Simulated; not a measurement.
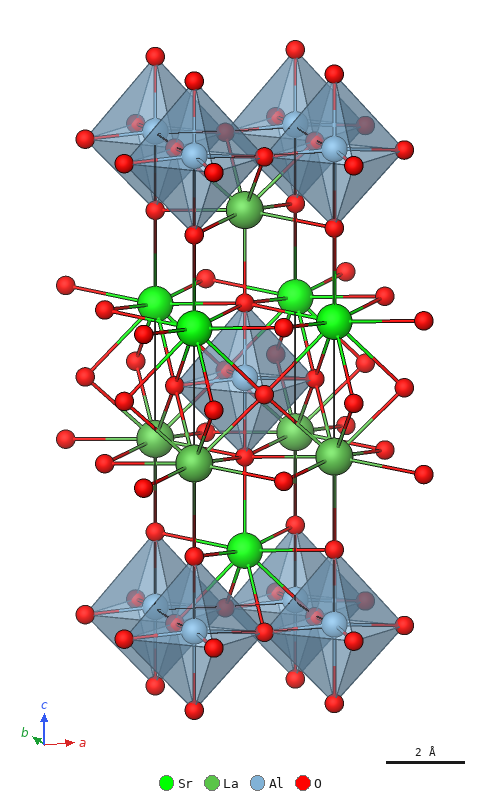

The figure gives a polyhedral picture of the atoms, viewed slightly off an axis. One conventional unit cell is framed, with atoms on its boundary repeated. A few atoms beyond the faces are included.

SrLaAlO₄, space group I4mm (No. 107), a = 3.766 Å, b = 3.766 Å, c = 12.510 Å, α = 90.00°, β = 90.00°, γ = 90.00°. It derives from a structure listed in the Materials Project. Earlier steps of the study may have refined or changed the cell and positions. It was run through an electronic-structure code as a DFT input.

This one geometry was computed with an electronic-structure code (DFT, plane waves, PAW) at six levels of theory: LDA, PBE, PBE0, PBE with spin-orbit coupling, Hartree-Fock and r2SCAN. It was relaxed beforehand with r2SCAN.

Which level gives the highest pressure at this volume, and what does that say about its equilibrium volume?

Highest: PBE (3.2 GPa), PBE with spin-orbit coupling (3.2 GPa) and Hartree-Fock (3.1 GPa), which points to the largest equilibrium volume. Lowest, with the smallest volume: LDA (-6.9 GPa). Levels within 0.5 GPa of each other can't be told apart.

How does the band gap change with the level of theory?

LDA: a gap of 2.97 eV, indirect; PBE with spin-orbit coupling: a gap of 3.07 eV, indirect; PBE: a gap of 3.09 eV, indirect; r2SCAN: a gap of 3.53 eV, indirect; PBE0: a gap of 5.30 eV, indirect; Hartree-Fock: a gap of 12.56 eV, indirect.

Collect the results in a table.

| level | cutoff (eV) | k-mesh of the run's cell | gap (eV) | pressure (GPa) |
| --- | --- | --- | --- | --- |
| LDA | 420 | 10×10×10 | 2.97 | -6.9 |
| PBE | 420 | 10×10×10 | 3.09 | 3.2 |
| PBE0 | 420 | 6×6×6 | 5.30 | -1.1 |
| PBE with spin-orbit coupling | 420 | 10×10×10 | 3.07 | 3.2 |
| Hartree-Fock | 420 | 6×6×6 | 12.56 | 3.1 |
| r2SCAN | 500 | 10×10×10 | 3.53 | 0.0 |

Gaps are taken on the k-mesh, the band path or extra points of each run.

Timing: 6 timed runs behind this (inputs of 7 atoms) took 16 s to 6.7 min of wall time each (median 25 s), on 2 threads of AMD EPYC 7R13 (Zen 3), plus one NVIDIA H100 GPU for 3 of the runs. Of these: LDA single point, 16 s on 2 threads; PBE band structure, 16 s on 2 threads; r2SCAN single point, 33 s on 2 threads; PBE0 single point, 2.4 min on one NVIDIA H100 GPU, with 2 threads. This isn't a like-for-like benchmark. The hosts were shared, and the program was a development build.
